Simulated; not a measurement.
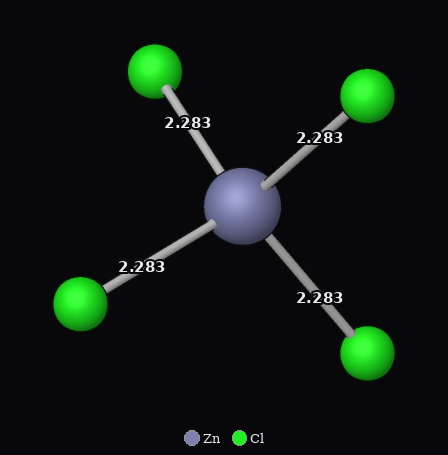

The surroundings of site Zn1 (at 0.000, 0.000, 0.000) in ZnCl2 (P4_2/nmc), with bond lengths in Å.

Source of the atomic positions: the end point of a relaxation at fixed volume with DFT r2SCAN, scalar-relativistic, plane waves, PAW.

```xyz
6
Lattice="3.6897 0.0000 0.0000 0.0000 3.6897 0.0000 0.0000 0.0000 11.3357" Properties=species:S:1:pos:R:3 pbc="T T T"
Zn    0.0000    0.0000    0.0000
Zn    1.8448    1.8448    5.6678
Cl    0.0000    1.8448    1.3451
Cl    0.0000    1.8448    7.0130
Cl    1.8448    0.0000    4.3227
Cl    1.8448    0.0000    9.9906
```

Bond valence s = exp((R0 − d)/b), R0 fitted to published crystal structures with b = 0.37 Å; R0 in Å: Zn2+–Cl 2.005.

Question: Calculate the bond-valence sum of Zn1 from the bonds drawn.

Answer: 4 × 0.472 = 1.89 v.u., against a formal valence of 2: underbonded (bonds long for this ion) by 0.11.

Question: And over the whole structure?

Answer:
| site | x, y, z | formal valence | bond-valence sum | difference |
| --- | --- | --- | --- | --- |
| Zn1 | 0.000, 0.000, 0.000 | +2 | 1.90 | -0.10 |
| Cl1 | 0.000, 0.500, 0.119 | −1 | 0.95 | -0.05 |

These sums include all anions within 5 Å. The global instability index (root mean square of the differences over all atoms) is 0.07 v.u.: little strain.

Run time: the r2SCAN fixed-volume relaxation behind this (6 atoms in its input) took 93 s of wall time on one thread of Arm Neoverse V1. The command was `dft run input.yaml --threads 1 --pin off --max-ram 2560MiB --backend cpu --events-out ev --progress --plain --runs-dir out`. The host was shared with other jobs. The program was a development build.
